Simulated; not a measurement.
Consider Ba₆HfTi₅O₁₈ (cell with a defect).

```cif
data_structure
_symmetry_space_group_name_H-M 'P 1'
_symmetry_Int_Tables_number 1
_cell_length_a 6.9162
_cell_length_b 6.9162
_cell_length_c 8.9476
_cell_angle_alpha 74.905
_cell_angle_beta 74.905
_cell_angle_gamma 69.656
_cell_volume 380.57
loop_
_atom_site_label
_atom_site_type_symbol
_atom_site_fract_x
_atom_site_fract_y
_atom_site_fract_z
_atom_site_occupancy
Ba1 Ba 0.33494 0.33093 0.66634 1
Ba2 Ba 0.16914 0.16375 0.32940 1
Ba3 Ba 0.99885 0.99695 0.00386 1
Ba4 Ba 0.83093 0.83494 0.66634 1
Ba5 Ba 0.66375 0.66914 0.32940 1
Ba6 Ba 0.49695 0.49885 0.00386 1
Hf1 Hf 0.83361 0.33361 0.66528 1
Ti1 Ti 0.65802 0.15802 0.33607 1
Ti2 Ti 0.49565 0.99565 0.99636 1
Ti3 Ti 0.32306 0.82306 0.66744 1
Ti4 Ti 0.16501 0.66501 0.32811 1
Ti5 Ti 0.99336 0.49336 0.00504 1
O1 O 0.66510 0.16510 0.83901 1
O2 O 0.50674 0.00674 0.49623 1
O3 O 0.33781 0.83781 0.16732 1
O4 O 0.17297 0.67297 0.83105 1
O5 O 0.00987 0.50987 0.49470 1
O6 O 0.84120 0.34120 0.16234 1
O7 O 0.75168 0.25168 0.49385 1
O8 O 0.58808 0.08808 0.16988 1
O9 O 0.42094 0.92094 0.83920 1
O10 O 0.25427 0.75427 0.50287 1
O11 O 0.08908 0.58908 0.16792 1
O12 O 0.92429 0.42429 0.83753 1
O13 O 0.58254 0.59932 0.66687 1
O14 O 0.42079 0.42329 0.33130 1
O15 O 0.25382 0.25523 0.00213 1
O16 O 0.09932 0.08254 0.66687 1
O17 O 0.92329 0.92079 0.33130 1
O18 O 0.75523 0.75382 0.00213 1
```

Computed without spin polarisation.

Theory: DFT PBEsol, scalar-relativistic, plane waves, PAW.

Question: Predict the valence pseudo-density and electron localisation function between the atoms.

Answer: Hf–O (2.04 Å): ρ is about 0.86 e/Å³ halfway; the ELF peaks at about 0.80 in the valence shell of O, 0.6 Å from its nucleus, and drops to about 0.20 between the two atoms (no shared electron pair shows on this line).
Ba–O (2.75 Å): the density is about 0.23 e/Å³ at the midpoint; the ELF is about 0.15 at the midpoint: an ionic contact with no shared pair.
Ti–O (1.92 Å): the density is about 0.78 e/Å³ at the midpoint; the ELF peaks at about 0.80 in the valence shell of O, 0.6 Å from its nucleus, and is about 0.20 at the midpoint: no localised pair shows between them.

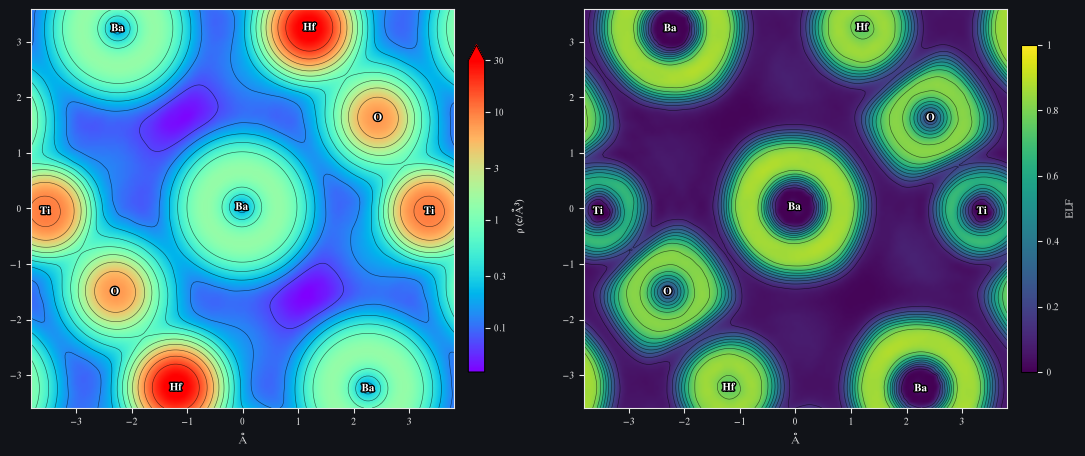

Computed valence pseudo-density and electron localisation function on the (001) plane of the calculation cell, in this order. 

In a PAW calculation such maps are meaningful between the atoms, not at the nuclei.

Time and hardware: the PBEsol relaxation behind this (30 atoms in its input) needed 36 s (wall time) on 8 threads of Arm Neoverse V2, with a peak memory of 1.3 GiB. The command was `dft run input.yaml --threads 8 --pin off --max-ram 16384MiB --backend cpu --events-out ev --progress --plain --runs-dir out`. The host was shared with other jobs. The program was a development build.
